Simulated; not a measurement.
Li: molecular dynamics (part 3 of 3)

Continued. System: Li (Fm-3m, 16 atoms in the cell). Method: DFT PBE+D3(BJ), scalar-relativistic, plane waves, PAW, no spin polarisation; cutoff 420 eV, 2×2×2 k-mesh, Fermi–Dirac smearing of 0.2241 eV. The structure derives from an entry of the Crystallography Open Database. Some settings of this run were made unusual or wrong on purpose.

Geometry of the input (Å; fractional positions):
```
4.5462  4.5462  -4.5462
-4.5462  -4.5462  -4.5462
-4.5462  4.5462  4.5462
Li 0.2500  0.7500  0.0000
Li 0.5000  0.5000  0.0000
Li 0.7500  0.2500  -0.0000
Li 0.7500  0.7500  0.5000
Li -0.0000  0.7500  0.2500
Li 0.2500  0.5000  0.2500
Li 0.5000  0.2500  0.2500
Li 0.7500  -0.0000  0.2500
Li 0.0000  0.0000  0.0000
Li 0.5000  0.7500  0.7500
Li 0.7500  0.5000  0.7500
Li 0.0000  0.5000  0.5000
Li 0.2500  0.2500  0.5000
Li 0.5000  0.0000  0.5000
Li 0.0000  0.2500  0.7500
Li 0.2500  0.0000  0.7500
```

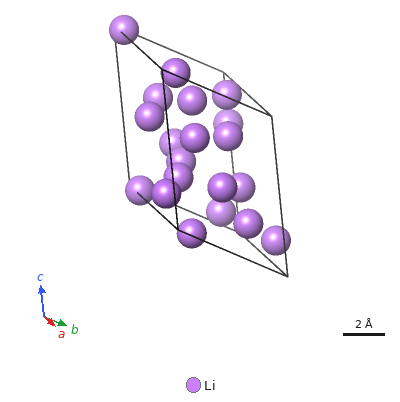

The geometry at step 23 of the log (spheres-only view of the cell of the calculation, seen slightly off an axis).

Trajectory as extended XYZ, continued:
```
16
Lattice="4.5462 4.5462 -4.5462 -4.5462 -4.5462 -4.5462 -4.5462 4.5462 4.5462" Properties=species:S:1:pos:R:3:forces:R:3 step=16 time_fs=96.0 energy=-3274.05447 temperature=859.6 pressure_GPa=0.08
Li   -2.9095   -1.9384   -3.8518    0.3554  -0.1843  -0.2916
Li    1.3791    0.2076   -5.1672    0.0828  -0.1459   0.0104
Li    2.7872    2.7472   -4.6906   -0.5440  -0.2820   0.2097
Li   -2.8920    1.2567   -5.3149    0.1605   0.2242   0.6563
Li   -4.5270   -2.3513   -1.6940   -0.1950  -0.0376   0.0199
Li   -2.2140    1.4445   -1.3510    0.6297  -0.1474  -0.3375
Li    0.5479    3.0016   -2.9400   -0.0746  -0.2355   0.2576
Li    2.5638    4.7837   -2.7808    0.4784  -0.0379  -0.3797
Li    0.1471   -0.5237   -0.6964    0.0031   0.5460   0.0181
Li   -4.9160    2.3498   -1.6015   -0.4708   0.6758  -0.4390
Li   -2.1915    3.5133   -3.4899   -0.2239   0.1602   0.4503
Li   -4.3289    0.1885   -0.8124    0.4315  -0.5553   0.7252
Li   -3.2675    2.4090    0.7956    0.1436   0.2394   0.3657
Li   -0.2964    4.5850    0.8369   -0.3352   0.1480  -0.2094
Li   -5.1190    1.5704    2.4048   -0.2841  -0.4839  -0.3590
Li   -2.0402    4.0329    3.0762   -0.1575   0.1162  -0.6971
16
Lattice="4.5462 4.5462 -4.5462 -4.5462 -4.5462 -4.5462 -4.5462 4.5462 4.5462" Properties=species:S:1:pos:R:3:forces:R:3 step=17 time_fs=102.0 energy=-3274.02962 temperature=851.1 pressure_GPa=-0.05
Li   -2.9656   -1.8279   -3.8463    0.5385  -0.3078  -0.2761
Li    1.4211    0.1852   -5.2112    0.0810  -0.1050  -0.0018
Li    2.8495    2.7869   -4.6931   -0.7764  -0.5670   0.2178
Li   -2.9099    1.1621   -5.2498    0.3557   0.3519   0.4859
Li   -4.4974   -2.3651   -1.7448   -0.2143  -0.0304   0.1099
Li   -2.1482    1.3887   -1.3350    0.3865  -0.0126  -0.3263
Li    0.4581    2.9987   -2.8794    0.1402  -0.1623   0.2003
Li    2.6812    4.7939   -2.7976    0.2567   0.0149  -0.2918
Li    0.0274   -0.4479   -0.6631    0.5372   0.5768  -0.1540
Li   -5.0346    2.3446   -1.5588   -0.3418   0.6331  -0.4247
Li   -2.2086    3.5520   -3.4993   -0.3333   0.0990   0.4549
Li   -4.3453    0.1840   -0.8149    0.7537  -0.4869   0.6899
Li   -3.3304    2.4239    0.7791    0.2026   0.2150   0.3806
Li   -0.2737    4.5679    0.7226   -0.5629   0.1643  -0.0188
Li   -5.0572    1.4337    2.4020   -0.4143  -0.3531  -0.3130
Li   -1.9433    4.0963    3.1128   -0.6092  -0.0301  -0.7328
16
Lattice="4.5462 4.5462 -4.5462 -4.5462 -4.5462 -4.5462 -4.5462 4.5462 4.5462" Properties=species:S:1:pos:R:3:forces:R:3 step=18 time_fs=108.0 energy=-3274.05337 temperature=866.5 pressure_GPa=-0.16
Li   -2.9948   -1.7329   -3.8546    0.6424  -0.4186  -0.2229
Li    1.4672    0.1575   -5.2553    0.0483  -0.0692  -0.0107
Li    2.8731    2.7982   -4.6847   -0.8002  -0.7440   0.1576
Li   -2.9099    1.0852   -5.1604    0.5475   0.4584   0.2627
Li   -4.4785   -2.3804   -1.7901   -0.2036  -0.0216   0.1690
Li   -2.0631    1.3323   -1.3354    0.0815   0.1642  -0.3090
Li    0.3753    2.9876   -2.8088    0.2977  -0.1515   0.1624
Li    2.8113    4.8048   -2.8291    0.0055   0.0933  -0.1549
Li   -0.0655   -0.3432   -0.6375    0.8730   0.4890  -0.2323
Li   -5.1703    2.3711   -1.5374   -0.1779   0.4640  -0.3378
Li   -2.2423    3.5957   -3.4860   -0.4000   0.0651   0.3737
Li   -4.3240    0.1552   -0.7830    0.9050  -0.3191   0.5932
Li   -3.3831    2.4495    0.7816    0.2287   0.1759   0.3410
Li   -0.2792    4.5590    0.6073   -0.7633   0.1100   0.1595
Li   -5.0162    1.2793    2.3836   -0.4496  -0.1855  -0.2501
Li   -1.8768    4.1582    3.1128   -0.8351  -0.1107  -0.7015
16
Lattice="4.5462 4.5462 -4.5462 -4.5462 -4.5462 -4.5462 -4.5462 4.5462 4.5462" Properties=species:S:1:pos:R:3:forces:R:3 step=20 time_fs=120.0 energy=-3274.40991 temperature=1043.0 pressure_GPa=-0.31
Li   -2.9573   -1.6092   -3.8999    0.5116  -0.5114  -0.0065
Li    1.5628    0.0928   -5.3452   -0.1594  -0.0371   0.0000
Li    2.8094    2.7118   -4.6495   -0.3267  -0.4431  -0.0465
Li   -2.8228    1.0041   -4.9519    0.5932   0.5435  -0.0532
Li   -4.4693   -2.4128   -1.8540   -0.0993   0.0679   0.2023
Li   -1.8968    1.2542   -1.3831   -0.5341   0.5200  -0.3593
Li    0.2593    2.9403   -2.6451    0.4457  -0.2821   0.0752
Li    3.0609    4.8434   -2.9092   -0.4136   0.1455   0.0296
Li   -0.1136   -0.0735   -0.6198    1.0005  -0.0969  -0.1108
Li   -5.4597    2.4828   -1.5391    0.1478   0.0550  -0.1108
Li   -2.3702    3.6916   -3.4102   -0.3569   0.0056   0.0707
Li   -4.1522    0.0574   -0.6373    0.4419  -0.0528   0.2697
Li   -3.4548    2.5250    0.8353    0.1774   0.0948   0.2445
Li   -0.4076    4.5516    0.4067   -0.6360  -0.1645   0.3315
Li   -4.9985    0.9524    2.3120   -0.2560   0.2366  -0.1456
Li   -1.8666    4.2652    3.0134   -0.5361  -0.0811  -0.3908
16
Lattice="4.5462 4.5462 -4.5462 -4.5462 -4.5462 -4.5462 -4.5462 4.5462 4.5462" Properties=species:S:1:pos:R:3:forces:R:3 step=21 time_fs=126.0 energy=-3274.52662 temperature=1102.6 pressure_GPa=-0.38
Li   -2.8971   -1.5852   -3.9260    0.3246  -0.4944   0.1243
Li    1.6019    0.0575   -5.3904   -0.3420  -0.0396   0.0245
Li    2.7459    2.6292   -4.6329   -0.0595  -0.1626  -0.1033
Li   -2.7333    1.0040   -4.8486    0.4165   0.4868  -0.1215
Li   -4.4737   -2.4253   -1.8710   -0.0283   0.1435   0.2031
Li   -1.8465    1.2502   -1.4331   -0.7121   0.5512  -0.3648
Li    0.2334    2.8976   -2.5564    0.4677  -0.3604   0.0122
Li    3.1592    4.8737   -2.9486   -0.5451   0.0911   0.0340
Li   -0.0625    0.0622   -0.6216    0.8864  -0.2965  -0.0275
Li   -5.5971    2.5475   -1.5509    0.2668  -0.0695  -0.0627
Li   -2.4621    3.7408   -3.3630   -0.2732  -0.0471  -0.0871
Li   -4.0248    0.0019   -0.5397    0.0946   0.0222   0.1046
Li   -3.4763    2.5709    0.8816    0.1168   0.0568   0.2024
Li   -0.5241    4.5392    0.3300   -0.2465  -0.2936   0.3585
Li   -5.0121    0.8010    2.2641   -0.1189   0.4593  -0.1072
Li   -1.9079    4.3117    2.9296   -0.2477  -0.0472  -0.1895
16
Lattice="4.5462 4.5462 -4.5462 -4.5462 -4.5462 -4.5462 -4.5462 4.5462 4.5462" Properties=species:S:1:pos:R:3:forces:R:3 step=22 time_fs=132.0 energy=-3274.51400 temperature=1098.4 pressure_GPa=-0.39
Li   -2.8206   -1.5860   -3.9460    0.1367  -0.4506   0.2586
Li    1.6239    0.0202   -5.4344   -0.5476  -0.0446   0.0603
Li    2.6794    2.5385   -4.6215    0.1444   0.0393  -0.1135
Li   -2.6230    1.0284   -4.7514    0.2238   0.3951  -0.1741
Li   -4.4795   -2.4307   -1.8777    0.0327   0.2158   0.2011
Li   -1.8318    1.2739   -1.5012   -0.7317   0.4470  -0.2871
Li    0.2310    2.8368   -2.4670    0.4735  -0.3773  -0.0596
Li    3.2303    4.9085   -2.9864   -0.6195   0.0214  -0.0016
Li    0.0330    0.1830   -0.6248    0.6330  -0.3058   0.0009
Li   -5.7212    2.6088   -1.5658    0.3574  -0.1353  -0.0797
Li   -2.5677    3.7877   -3.3201   -0.1696  -0.1118  -0.2200
Li   -3.8927   -0.0525   -0.4370   -0.1605   0.0881  -0.0200
Li   -3.4920    2.6197    0.9380    0.0463   0.0167   0.1549
Li   -0.6530    4.5121    0.2712    0.1985  -0.3903   0.3806
Li   -5.0316    0.6727    2.2108   -0.0199   0.6099  -0.0780
Li   -1.9615    4.3559    2.8363    0.0026  -0.0178  -0.0227
16
Lattice="4.5462 4.5462 -4.5462 -4.5462 -4.5462 -4.5462 -4.5462 4.5462 4.5462" Properties=species:S:1:pos:R:3:forces:R:3 step=23 time_fs=138.0 energy=-3274.41327 temperature=1049.2 pressure_GPa=-0.37
Li   -2.7373   -1.6093   -3.9530   -0.0042  -0.3843   0.3843
Li    1.6184   -0.0194   -5.4754   -0.7137  -0.0403   0.1110
Li    2.6201    2.4497   -4.6158    0.2859   0.1342  -0.0957
Li   -2.5014    1.0725   -4.6629    0.0843   0.2895  -0.2327
Li   -4.4837   -2.4252   -1.8744    0.0668   0.2629   0.1863
Li   -1.8537    1.3199   -1.5838   -0.6357   0.2783  -0.1286
Li    0.2523    2.7572   -2.3807    0.4557  -0.2952  -0.1395
Li    3.2704    4.9444   -3.0242   -0.6300  -0.0205  -0.0482
Li    0.1602    0.2886   -0.6279    0.2675  -0.2036  -0.0043
Li   -5.8274    2.6632   -1.5847    0.4295  -0.1578  -0.1366
Li   -2.6818    3.8290   -3.2882   -0.0554  -0.1768  -0.3115
Li   -3.7686   -0.1025   -0.3352   -0.3110   0.1537  -0.1072
Li   -3.5053    2.6692    1.0022   -0.0277  -0.0290   0.1016
Li   -0.7719    4.4656    0.2314    0.5621  -0.4572   0.3695
Li   -5.0521    0.5749    2.1536    0.0165   0.6323  -0.0474
Li   -2.0151    4.3992    2.7419    0.2093   0.0138   0.0990
16
Lattice="4.5462 4.5462 -4.5462 -4.5462 -4.5462 -4.5462 -4.5462 4.5462 4.5462" Properties=species:S:1:pos:R:3:forces:R:3 step=24 time_fs=144.0 energy=-3274.28963 temperature=987.5 pressure_GPa=-0.31
Li   -2.6542   -1.6518   -3.9407   -0.0762  -0.3005   0.4729
Li    1.5773   -0.0609   -5.5108   -0.7723  -0.0179   0.1879
Li    2.5752    2.3677   -4.6148    0.3769   0.1418  -0.0709
Li   -2.3757    1.1311   -4.5860    0.0041   0.1778  -0.3115
Li   -4.4846   -2.4066   -1.8618    0.0668   0.2714   0.1473
Li   -1.9074    1.3799   -1.6728   -0.5027   0.1264   0.0698
Li    0.2964    2.6627   -2.3013    0.3883  -0.1261  -0.2390
Li    3.2790    4.9793   -3.0644   -0.5699  -0.0089  -0.0761
Li    0.3008    0.3839   -0.6312   -0.1139  -0.0995   0.0101
Li   -5.9121    2.7098   -1.6105    0.4842  -0.1469  -0.1852
Li   -2.7987    3.8615   -3.2719    0.0547  -0.2337  -0.3509
Li   -3.6601   -0.1448   -0.2388   -0.3844   0.2113  -0.1754
Li   -3.5200    2.7173    1.0715   -0.0994  -0.0792   0.0519
Li   -0.8628    4.3961    0.2101    0.7730  -0.4951   0.2863
Li   -5.0718    0.5087    2.0941   -0.0101   0.5318  -0.0005
Li   -2.0582    4.4432    2.6524    0.3809   0.0474   0.1832
16
Lattice="4.5462 4.5462 -4.5462 -4.5462 -4.5462 -4.5462 -4.5462 4.5462 4.5462" Properties=species:S:1:pos:R:3:forces:R:3 step=25 time_fs=150.0 energy=-3274.19478 temperature=939.5 pressure_GPa=-0.26
Li   -2.5749   -1.7094   -3.9048   -0.0826  -0.2057   0.4904
Li    1.4975   -0.1034   -5.5368   -0.7018   0.0230   0.2885
Li    2.5491    2.2927   -4.6174    0.4258   0.1004  -0.0529
Li   -2.2497    1.1986   -4.5247   -0.0317   0.0678  -0.4117
Li   -4.4821   -2.3744   -1.8418    0.0408   0.2437   0.0835
Li   -1.9864    1.4462   -1.7583   -0.3736   0.0256   0.2728
Li    0.3600    2.5620   -2.2338    0.2474   0.0866  -0.3751
Li    3.2590    5.0137   -3.1085   -0.4425   0.0553  -0.0645
Li    0.4357    0.4743   -0.6341   -0.4173  -0.0617   0.0747
Li   -5.9726    2.7490   -1.6455    0.5184  -0.1096  -0.1788
Li   -2.9128    3.8822   -3.2732    0.1388  -0.2759  -0.3378
Li   -3.5708   -0.1766   -0.1512   -0.4148   0.2403  -0.2407
Li   -3.5397    2.7615    1.1434   -0.1592  -0.1248   0.0211
Li   -0.9149    4.3018    0.2032    0.8201  -0.5036   0.1281
Li   -5.0920    0.4692    2.0345   -0.0792   0.3642   0.0627
Li   -2.0822    4.4896    2.5721    0.5114   0.0745   0.2397
16
Lattice="4.5462 4.5462 -4.5462 -4.5462 -4.5462 -4.5462 -4.5462 4.5462 4.5462" Properties=species:S:1:pos:R:3:forces:R:3 step=27 time_fs=162.0 energy=-3274.17883 temperature=932.4 pressure_GPa=-0.20
Li   -2.4272   -1.8502   -3.7627   -0.0156   0.0109   0.2946
Li    1.2406   -0.1823   -5.5409   -0.3398   0.1269   0.4153
Li    2.5615    2.1555   -4.6303    0.4142   0.0251  -0.0511
Li   -2.0028    1.3388   -4.4686   -0.0248  -0.1056  -0.5294
Li   -4.4725   -2.2760   -1.7931   -0.0014   0.1318  -0.0644
Li   -2.1945    1.5794   -1.8795   -0.1639  -0.0908   0.5570
Li    0.5139    2.3844   -2.1642   -0.1749   0.4815  -0.7449
Li    3.1615    5.0956   -3.2035   -0.0671   0.2440   0.0778
Li    0.6337    0.6436   -0.6233   -0.6597  -0.1828   0.2790
Li   -6.0151    2.8136   -1.7386    0.5149   0.0002   0.0149
Li   -3.1182    3.8811   -3.3235    0.1822  -0.3046  -0.1868
Li   -3.4553   -0.2049   -0.0155   -0.4442   0.1539  -0.3750
Li   -3.6046    2.8298    1.2904   -0.1826  -0.1414   0.0588
Li   -0.9001    4.0387    0.1992    0.5772  -0.4374  -0.2048
Li   -5.1483    0.4359    1.9279   -0.2192   0.0302   0.1718
Li   -2.0496    4.5939    2.4492    0.6047   0.0582   0.2872
16
Lattice="4.5462 4.5462 -4.5462 -4.5462 -4.5462 -4.5462 -4.5462 4.5462 4.5462" Properties=species:S:1:pos:R:3:forces:R:3 step=28 time_fs=168.0 energy=-3274.28890 temperature=988.7 pressure_GPa=-0.22
Li   -2.3553   -1.9227   -3.6662   -0.0082   0.1314   0.1379
Li    1.0817   -0.2135   -5.5128   -0.1349   0.1813   0.3816
Li    2.5993    2.0894   -4.6404    0.3658   0.0312  -0.0643
Li   -1.8814    1.4029   -4.4797   -0.0368  -0.1515  -0.4452
Li   -4.4676   -2.2154   -1.7718    0.0214   0.0677  -0.1216
Li   -2.3133    1.6406   -1.9009   -0.0851  -0.1475   0.5572
Li    0.5832    2.3273   -2.1805   -0.3346   0.5555  -0.8846
Li    3.1028    5.1526   -3.2473    0.1088   0.3047   0.1736
Li    0.6848    0.7165   -0.5995   -0.6345  -0.2144   0.3074
Li   -5.9973    2.8446   -1.7870    0.4497   0.0444   0.1301
Li   -3.2072    3.8579   -3.3650    0.1570  -0.3025  -0.0758
Li   -3.4305   -0.2058    0.0258   -0.4510   0.0575  -0.4201
Li   -3.6510    2.8531    1.3675   -0.1280  -0.1041   0.1161
Li   -0.8454    3.8731    0.1856    0.3865  -0.3505  -0.2735
Li   -5.1913    0.4254    1.8864   -0.2395  -0.1053   0.1956
Li   -1.9883    4.6510    2.4090    0.5634   0.0022   0.2855
16
Lattice="4.5462 4.5462 -4.5462 -4.5462 -4.5462 -4.5462 -4.5462 4.5462 4.5462" Properties=species:S:1:pos:R:3:forces:R:3 step=29 time_fs=174.0 energy=-3274.46523 temperature=1076.7 pressure_GPa=-0.25
Li   -2.2838   -1.9885   -3.5629   -0.0387   0.2559  -0.0155
Li    0.9160   -0.2357   -5.4655    0.0751   0.2360   0.3017
Li    2.6554    2.0248   -4.6537    0.3017   0.0622  -0.0812
Li   -1.7619    1.4594   -4.5130   -0.1059  -0.1676  -0.2662
Li   -4.4615   -2.1514   -1.7566    0.0781   0.0023  -0.1644
Li   -2.4363    1.6944   -1.8945   -0.0081  -0.2008   0.4669
Li    0.6357    2.2980   -2.2411   -0.3978   0.4816  -0.9037
Li    3.0495    5.2247   -3.2825    0.2173   0.3040   0.2550
Li    0.7041    0.7787   -0.5603   -0.5469  -0.1502   0.2160
Li   -5.9569    2.8777   -1.8289    0.3132   0.0630   0.2055
Li   -3.2884    3.8195   -3.4103    0.1212  -0.2987   0.0247
Li   -3.4283   -0.2038    0.0461   -0.4265  -0.0300  -0.4233
Li   -3.7038    2.8713    1.4503   -0.0406  -0.0555   0.1734
Li   -0.7714    3.6899    0.1582    0.2023  -0.2040  -0.2670
Li   -5.2464    0.4097    1.8546   -0.2136  -0.2267   0.1999
Li   -1.8989    4.7083    2.3831    0.4691  -0.0716   0.2783
16
Lattice="4.5462 4.5462 -4.5462 -4.5462 -4.5462 -4.5462 -4.5462 4.5462 4.5462" Properties=species:S:1:pos:R:3:forces:R:3 step=30 time_fs=180.0 energy=-3274.62540 temperature=1155.5 pressure_GPa=-0.27
Li   -2.2143   -2.0415   -3.4604   -0.0990   0.3773  -0.1479
Li    0.7541   -0.2461   -5.4031    0.3024   0.2820   0.2160
Li    2.7266    1.9634   -4.6712    0.2319   0.1026  -0.0925
Li   -1.6476    1.5075   -4.5596   -0.2385  -0.1539  -0.0520
Li   -4.4516   -2.0873   -1.7496    0.1531  -0.0661  -0.1997
Li   -2.5597    1.7381   -1.8646    0.0718  -0.2366   0.3418
Li    0.6683    2.2928   -2.3469   -0.3723   0.2904  -0.7834
Li    3.0071    5.3121   -3.3049    0.2285   0.2248   0.3103
Li    0.6960    0.8334   -0.5102   -0.4055  -0.0447   0.0252
Li   -5.9009    2.9140   -1.8605    0.1019   0.0469   0.2227
Li   -3.3635    3.7661   -3.4544    0.0865  -0.2849   0.0800
Li   -3.4475   -0.2033    0.0452   -0.3500  -0.0712  -0.3739
Li   -3.7586    2.8866    1.5418    0.0580  -0.0142   0.2136
Li   -0.6872    3.4966    0.1175    0.0478   0.0224  -0.2178
Li   -5.3122    0.3827    1.8328   -0.1527  -0.3357   0.1884
Li   -1.7860    4.7619    2.3711    0.3359  -0.1391   0.2693
```

Outcome:

| quantity | value |
| --- | --- |
| outcome | finished |
| mean temperature over the second half | 978 K |
| trajectory | 30 steps, 180 fs |
| ensemble | nve |
| temperature in the input | 2600.0 K |
| time step | 6.0 fs |
| space group of the start (tolerance 0.01 Å) | Fm-3m (225) |
| electrons treated | 48 |
| potential energy (free energy of the electrons) (last step) | −3274.6254 eV |
| Fermi energy (last step) | 0.523 eV |
| pressure (without the kinetic term) (last step) | −0.95 GPa |
| largest force (length of the vector) (last step) | 0.915 eV/Å |
| wall time | 83 s (CPU time 5.2 min) |
| peak memory | 0.67 GiB |

Some settings of this run were drawn to be unusual or wrong. It finished; results that depend on the unusual settings are not reference values. The k-point mesh is coarse (a preliminary or cheap run), so energies and forces are approximate. The program warns: the SCF threshold is looser than advised for the printed stress. So short a trajectory is not equilibrated.

Hardware used: 4 threads of Arm Neoverse N1. The host was shared with other jobs. The program was a development build.
